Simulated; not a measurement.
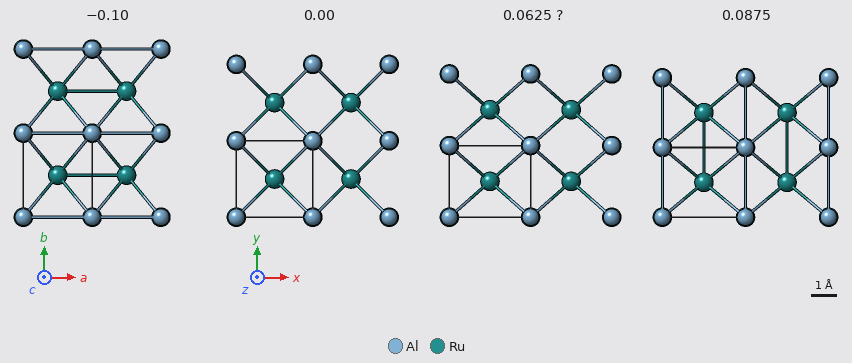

A scan of a crystal of Al₃Ru₂ (I4/mmm): the cell is strained along x and oppositely along y, with the atoms kept at their fractional coordinates. x, y and z are the Cartesian axes of the input. Style: ball-and-stick. Shown: the conventional cell (2 times the calculation's cell), repeated 2 × 2 × 1 with one cell outlined, along the c axis. Lengths and directions refer to the drawn axes.

All numbers below come from an electronic-structure code, DFT PBEsol, scalar-relativistic, plane waves, PAW. Settings: plane-wave cutoff 420 eV; k-point mesh 22 × 22 × 22; occupations gaussian; smearing width 0.15 eV; no spin polarisation. Energies (free energies at the smearing named) are counted from the relaxed crystal.

```
 strain  ΔE (meV/atom)
−0.1000          168.8
−0.0500           44.1
 0.0000            0.0
 0.0125            2.8
 0.0250           11.0
 0.0375           24.8
 0.0625              ?
 0.0750           98.0
 0.0875          132.0
```

Question: One row is withheld. What is its energy?

Answer: A straight line between the two neighbours gives 73.6 meV/atom. A cubic through the four nearest rows (0.0250, 0.0375, 0.0750, 0.0875) gives, with Lagrange weights, (−0.2000)(11.0) + (0.5000)(24.8) + (1.0000)(98.0) + (−0.3000)(132.0) = 68.6 meV/atom. The calculation gives 68.6 meV/atom, so the cubic is right to the digits shown and the straight line 5.0 meV/atom too high, as the curve bends upwards here.

The whole profile:

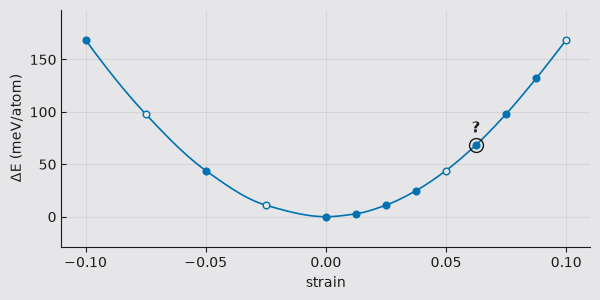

Time and hardware: 9 of the runs behind this (PBEsol single point; inputs of 5 atoms) took 33 s to 2.2 min of wall time each (median 1.8 min), on 1 to 2 threads of Arm Neoverse V2 or Intel Xeon at 2.7 GHz. Launch command of the longest: `dft run input.yaml --threads 1 --pin off --max-ram 2560MiB --backend cpu --events-out ev --progress --plain --runs-dir out`. The hosts were shared, so the times are rough. The program was a development build.
